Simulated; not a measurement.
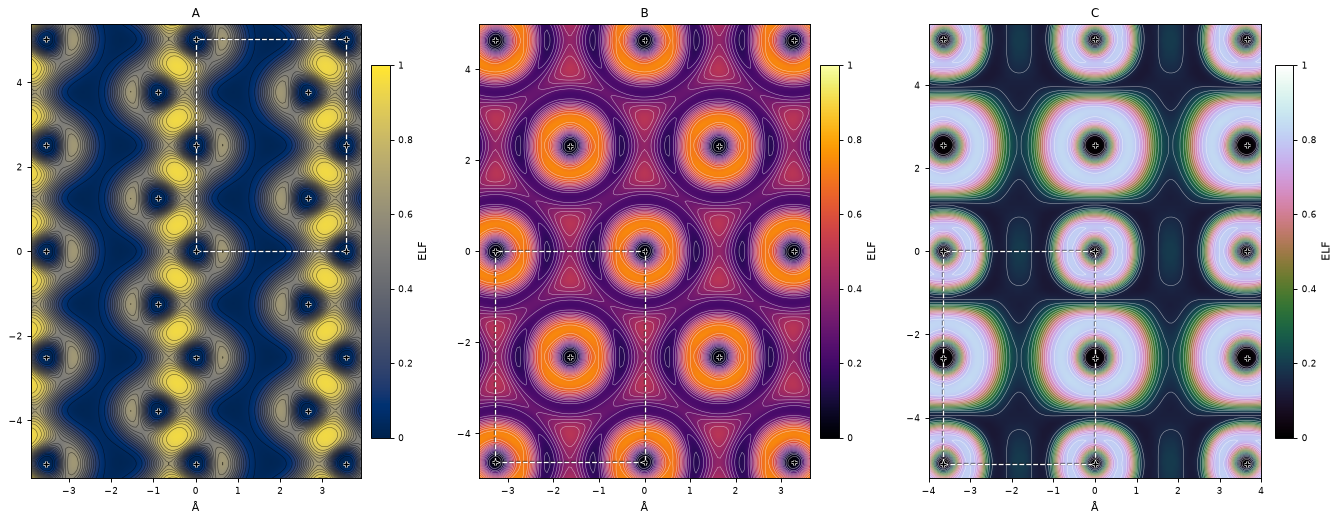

The electron localisation function of 3 systems, each on a plane through atoms (crosses mark nuclei in the plane).

Theory: DFT PBEsol, scalar-relativistic, plane waves, PAW.

System 1: Ta, the (011̄) plane of the conventional cell. Space group Im-3m; a cell that goes back to a database of computed crystals (as listed there, or changed since), not necessarily the ambient phase; computed without spin polarisation.

```
Ta
1.0
     3.28048    0.00000    0.00000
     0.00000    3.28048    0.00000
     0.00000    0.00000    3.28048
Ta
2
Direct
  0.00000 0.00000 0.00000
  0.50000 0.50000 0.50000
```

System 2: ZrS, the (100) plane of the conventional cell. Space group I4/mmm; changed on purpose from its base cell (strain along c alone, the other axes held, atoms relaxed: -1.0 %).

System 3: C, the (011) plane of the conventional cell. Space group Fd-3m.

```yaml
crystal:
  lattice:
    - [3.55381, 0.00000, 0.00000]
    - [0.00000, 3.55381, 0.00000]
    - [0.00000, 0.00000, 3.55381]
  atoms:
    - { symbol: C, position: [0.50000, 0.00000, 0.00000] }
    - { symbol: C, position: [0.00000, 0.50000, 0.00000] }
    - { symbol: C, position: [0.00000, 0.00000, 0.50000] }
    - { symbol: C, position: [0.50000, 0.50000, 0.50000] }
    - { symbol: C, position: [0.75000, 0.25000, 0.25000] }
    - { symbol: C, position: [0.25000, 0.75000, 0.25000] }
    - { symbol: C, position: [0.25000, 0.25000, 0.75000] }
    - { symbol: C, position: [0.75000, 0.75000, 0.75000] }
```

Q: Match each panel to its system.

A: Panel A is system 3, C: the plane holds C. C–C (1.54 Å): the ELF peaks at about 0.95 between the atoms (a covalent bond). Panel B is system 1, Ta: the plane holds Ta. Ta–Ta (2.84 Å): the ELF is about 0.30 at the midpoint; no localised pair shows between them. Panel C is system 2, ZrS: the plane holds Zr and S. Zr–S (2.56 Å): the ELF peaks at about 0.85 in the valence shell of S, 0.8 Å from its nucleus, and is about 0.25 at the midpoint; no shared electron pair shows on this line.

Wall-clock times: PBEsol cell relaxation (2 runs), 2.6 to 17 s each on 1 to 4 threads of Intel Xeon Platinum 8259CL (Skylake/Cascade Lake); PBEsol single point (4 atoms), 25 s on one thread of Arm Neoverse V2. Launch command of the longest: `dft run input.yaml --threads 1 --pin off --max-ram 2560MiB --backend cpu --events-out ev --progress --plain --runs-dir out`. The times give a sense of scale, and aren't a controlled comparison. The hosts were shared, so the times are rough. The program was a development build.
